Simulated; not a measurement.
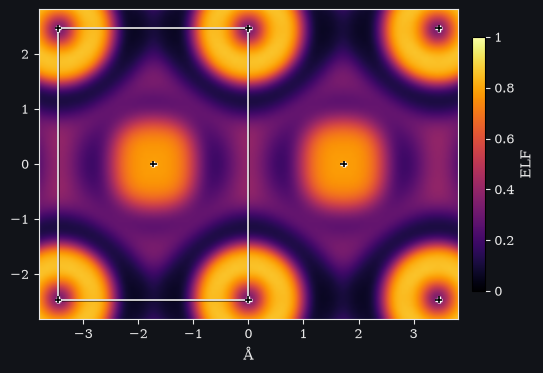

The electron localisation function on a plane through atoms (crosses mark nuclei in the plane).

Level of theory: DFT PBEsol, scalar-relativistic, plane waves, PAW.

Candidates:
A. Na₂S, a = 4.43 Å, b = 4.43 Å, c = 6.79 Å, α = 90.00°, β = 90.00°, γ = 90.00°. Space group I4/mmm; changed on purpose from its base cell (strain -0.040 along x and y, +0.040 along z, atoms carried along).
B. YRh, a = 3.46 Å, b = 3.46 Å, c = 3.51 Å, α = 90.00°, β = 90.00°, γ = 90.00°. Space group P4/mmm; changed on purpose from its base cell (strain +0.015 along x and y, +0.030 along z, atoms carried along); computed pressure about −8 GPa in this cell; computed without spin polarisation.

> Which candidate gave the map?

Candidate B: YRh on the (101) plane of the conventional cell, which holds Y and Rh. Y–Rh (3.01 Å): the ELF is about 0.20 at the midpoint: no localised pair shows between them.

Of two timed runs behind this (PBEsol single point; inputs of 2 to 3 atoms), the shorter took 3.6 s of wall time and the longer 9.4 s, on one thread of Arm Neoverse V2. The hosts were shared, so the times are rough. The program was a development build.
